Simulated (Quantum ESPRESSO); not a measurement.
**AlNi₃: 7 runs along one coordinate**

System: AlNi₃ (4 atoms in the cell).
Method: Kohn-Sham DFT of a periodic cell, LDA, GBRV 1.5 LDA, spin-polarised (Quantum ESPRESSO 7.5).

The 7 runs differ only in the geometry, by an even scaling of the cell at fixed fractional positions. The structure derives from a Materials Project entry.

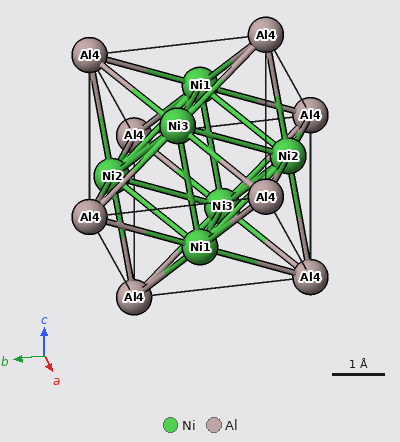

Figure 1. The structure of run 4 (ball-and-stick view of the cell of the calculation, seen at an oblique angle; atoms are numbered from 1 in the order of the input). An atom can appear more than once, as a periodic image.

### Input of run 4
```
&CONTROL
  calculation = 'scf'
  prefix = 'pwscf'
  outdir = './tmp'
  pseudo_dir = './pseudo'
  tprnfor = .true.
  tstress = .true.
  disk_io = 'nowf'
/
&SYSTEM
  ibrav = 0
  nat = 4
  ntyp = 2
  ecutwfc = 45
  ecutrho = 360
  nbnd = 42
  occupations = 'smearing'
  smearing = 'fd'
  degauss = 0.00367493
  nspin = 2
  starting_magnetization(1) = 0.0556
  starting_magnetization(2) = 0
/
&ELECTRONS
  conv_thr = 8d-10
  electron_maxstep = 120
  mixing_beta = 0.3
/
ATOMIC_SPECIES
Ni    58.6934 ni_lda_v1.4.uspp.F.UPF
Al    26.9815 al_lda_v1.uspp.F.UPF
CELL_PARAMETERS angstrom
   3.5230547267    0.0000000000    0.0000000000
   0.0000000000    3.5230547267    0.0000000000
   0.0000000000    0.0000000000    3.5230547267
ATOMIC_POSITIONS crystal
Ni     0.5000000000    0.5000000000    0.0000000000
Ni     0.5000000000    0.0000000000    0.5000000000
Ni     0.0000000000    0.5000000000    0.5000000000
Al     0.0000000000    0.0000000000    0.0000000000
K_POINTS automatic
8 8 8 0 0 0
```

Command:
```bash
OMP_NUM_THREADS=1 mpirun -n 2 pw.x -nk 2 -in pw.in > pw.out
```

Run 6 differs from it as follows:
```diff
-   3.5230547267    0.0000000000    0.0000000000
-   0.0000000000    3.5230547267    0.0000000000
-   0.0000000000    0.0000000000    3.5230547267
+   3.5694160265    0.0000000000    0.0000000000
+   0.0000000000    3.5694160265    0.0000000000
+   0.0000000000    0.0000000000    3.5694160265
```

### Results, with one run withheld

| run | volume per atom (Å³) | free energy per atom, from the lowest run given (meV) | pressure (GPa) |
| --- | --- | --- | --- |
| 1 | 10.276 | 5.30 | 6.16 |
| 2 | 10.495 | 0.00 | 1.15 |
| 3 | 10.713 | 1.13 | −3.34 |
| 4 | 10.932 | 8.06 | −7.31 |
| 5 | 11.151 | 20.10 | −10.89 |
| 6 | 11.369 | ? | ? |
| 7 | 11.588 | 57.44 | −16.75 |

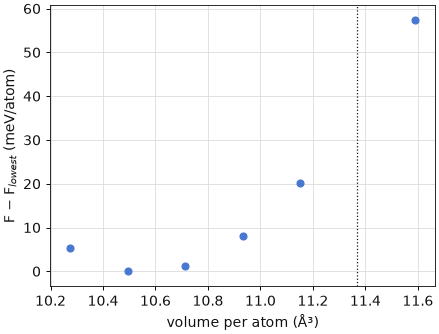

Figure 2. Free energy per atom of the runs given; the dotted line marks run 6.

What should run 6 give?

A cubic polynomial in V^(−2/3) (the Birch–Murnaghan form), fitted to the 6 runs given, misses them by at most 0.01 meV per atom. With x = V^(−2/3) − 0.20410 Å⁻², it reads F = 4.6578 − 2726.8 x + 3.7336e+05 x² + 4.384e+05 x³ (meV per atom). At run 6 it gives 36.68 meV per atom, and the run itself gives 36.72. The slope of the fit gives a pressure −dF/dV of −13.74 GPa there, and the run prints −13.96 GPa. The two needn't agree exactly: the fit is approximate, and the printed stress carries an error of its own. The fit has its minimum at 10.562 Å³ per atom, where V d²F/dV² gives 220 GPa: the bulk modulus at this level, since symmetry fixes the shape and the positions.

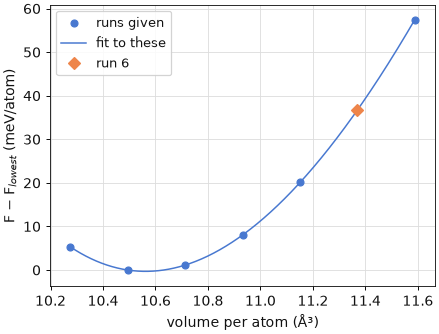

Figure 3. The fit and the withheld run.

### Some lines of the output (run 6)
```
[...]
     total energy              =   -1036.36859430 Ry
     total energy              =   -1036.36798265 Ry
     total energy              =   -1036.36834400 Ry
     total energy              =   -1036.36806090 Ry
     total energy              =   -1036.36823624 Ry
     total energy              =   -1036.36824068 Ry
     total energy              =   -1036.36824406 Ry
     total energy              =   -1036.36824617 Ry
     total energy              =   -1036.36824618 Ry
     the Fermi energy is    15.0506 ev
!    total energy              =   -1036.36824618 Ry
     The total energy is F=E-TS. E is the sum of the following terms:
     Computing stress (Cartesian axis) and pressure
          total   stress  (Ry/bohr**3)                   (kbar)     P=     -139.55
```

Time and hardware: 7 timed runs behind this (LDA single point; inputs of 4 atoms) took 50 to 55 s of wall time each (median 53 s), on 2 MPI ranks of Arm Neoverse V2. The hosts were shared with other jobs, which can slow a run.
